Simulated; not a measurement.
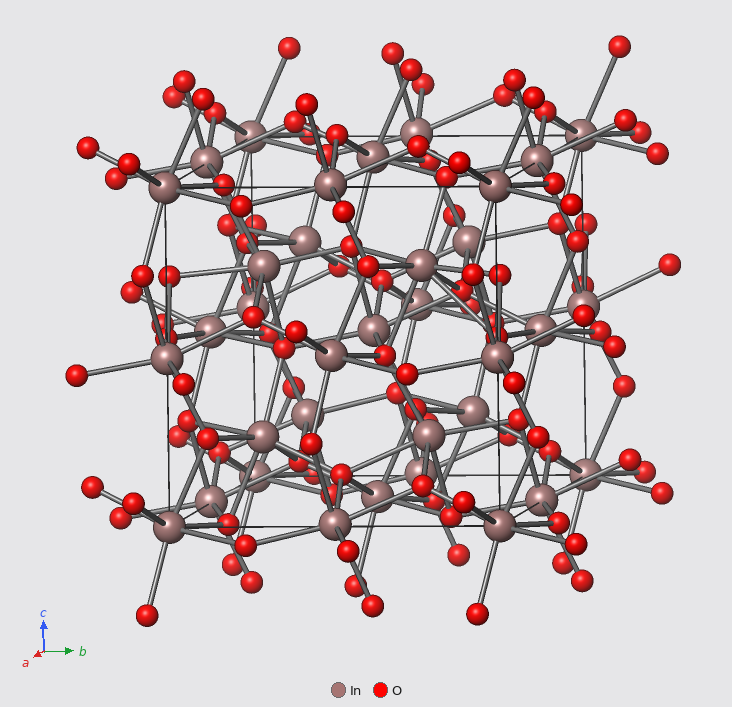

The image is a ball-and-stick drawing of a crystal, viewed slightly off an axis. The simulation cell is drawn as a box. Some atoms of the next cells are drawn as well.

- Chemical formula In₁₆O₂₅.
- Content of the cell: 16 In, 25 O (Z = 1).

Starting structure: a structure listed in the Materials Project, repeated into a supercell with a point defect put in. The atoms were relaxed in a fixed cell with DFT PBE, scalar-relativistic, plane waves, PAW.

Timing: the PBE relaxation behind this (41 atoms in its input) took 8.3 min (wall time) on 4 threads of Arm Neoverse V1, with a peak memory of 2.4 GiB. The host was shared, and the program was a development build.
